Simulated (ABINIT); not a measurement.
# Run report: MoS2, effective mass calculation (part 3 of 3)

Continued. System: MoS2 (P-6m2, 3 atoms in the cell). Method: Kohn-Sham DFT of a periodic cell, LDA, PseudoDojo NC SR LDA v0.4.1 standard, no spin polarisation (ABINIT 10.8.3); cutoff 952.4 eV, 7×7×1 k-mesh, fixed occupations. The structure derives from a Materials Project entry.

Geometry of the input (Å; fractional positions):
```
3.1841  0.0000  0.0000
-1.5921  2.7575  0.0000
0.0000  0.0000  17.3346
Mo 0.0000  0.0000  0.0000
S  0.3333  0.6667  0.9105
S  0.3333  0.6667  0.0895
```

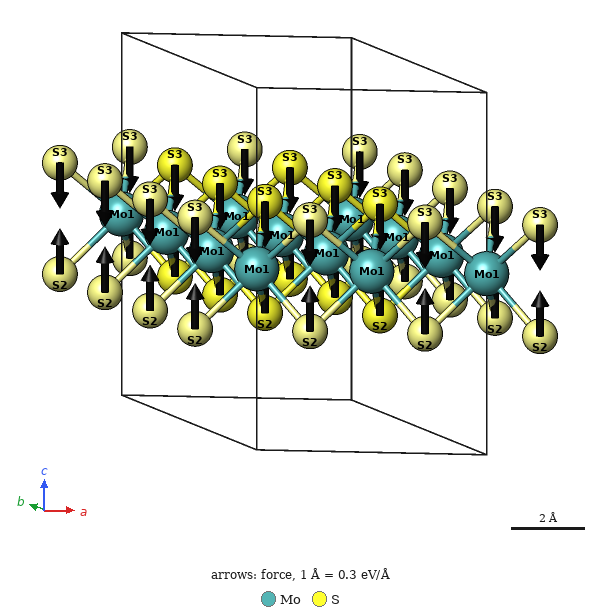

Forces on the atoms as black arrows (ball-and-stick view of the 2 × 3 repeat of the cell, with the vacuum cut short, seen slightly off an axis; neighbours outside the cell are drawn fainter; atoms are numbered from 1 in the order of the input). The largest act on S2, S3 (0.39 eV/Å). The geometry is not a stationary point of this energy.

Command: `abinit run.abi > log 2>&1`.
